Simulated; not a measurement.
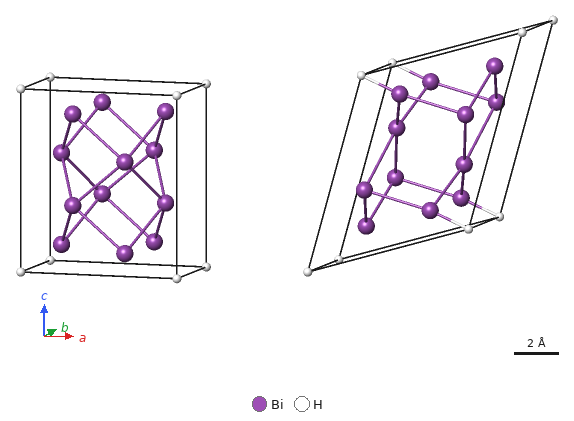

Two geometries of a crystal of Bi$_{8}$H (set up in P2/m) (coarse preliminary run), drawn at one scale. One is the start of a relaxation, the other its converged end. A ball-and-stick model of the cell of the calculation, reduced to other axes, seen slightly off an axis. Lengths and directions refer to the drawn axes.

The calculation used an electronic-structure code, DFT PBE, scalar-relativistic, plane waves, PAW. Settings: plane-wave cutoff 420 eV; k-point mesh 6 × 6 × 2; occupations gaussian; smearing width 0.1 eV; no spin polarisation; cell and atoms relaxed; force threshold 0.0325 eV/Å; at most 70 steps.

Question: Which of the two is the end point?

Answer: The right one is the relaxed one. Case: 1 H put on empty site 1 of 4 host cells, relaxed. The largest moves relative to the cell, 0.89 Å, are those of Bi atoms. H stays in place. Cell: a 7.564 → 8.130 Å (+7.5 %), b 4.367 → 4.593 Å (+5.2 %), c 8.508 → 9.600 Å (+12.8 %), β 90.0° → 57.8°. Volume +7.9 %. Some distances before and after: Bi–Bi 3.299 → 6.149 Å, Bi–Bi 3.299 → 5.954 Å, Bi–Bi 3.299 → 5.687 Å, Bi–Bi 3.299 → 5.634 Å. New near contacts form: Bi–Bi (5.47 → 3.21 Å), Bi–H (2.74 → 2.02 Å). Near contacts open: Bi–Bi (3.30 → 5.63 Å), Bi–Bi (3.30 → 5.69 Å), Bi–Bi (3.30 → 5.95 Å), Bi–Bi (3.30 → 6.15 Å). Among the angles between lasting bonds that change: Bi–Bi–Bi 135.1° → 87.4°, Bi–Bi–Bi 135.1° → 87.8°, Bi–Bi–Bi 135.1° → 97.4°. The space group stays P2/m (No. 10). The energy falls by 1.249 eV per cell of the calculation in 28 accepted moves (33 points after the start). Largest force component: 0.17 eV/Å at the start, 0.021 eV/Å at the end. Pressure: −0.20 GPa at the start and −0.03 GPa at the end. The line search rejected the trial steps at points 10, 27 of the run, counted from 0. The SCF was repeated 3 times at an unchanged geometry on a basis and grid sized afresh for the cell, which shifted the energy by 30.0 meV per cell of the calculation at most. The run took 12 min on 2 threads of Arm Neoverse V2, with other jobs on the host, peak memory 0.88 GiB.
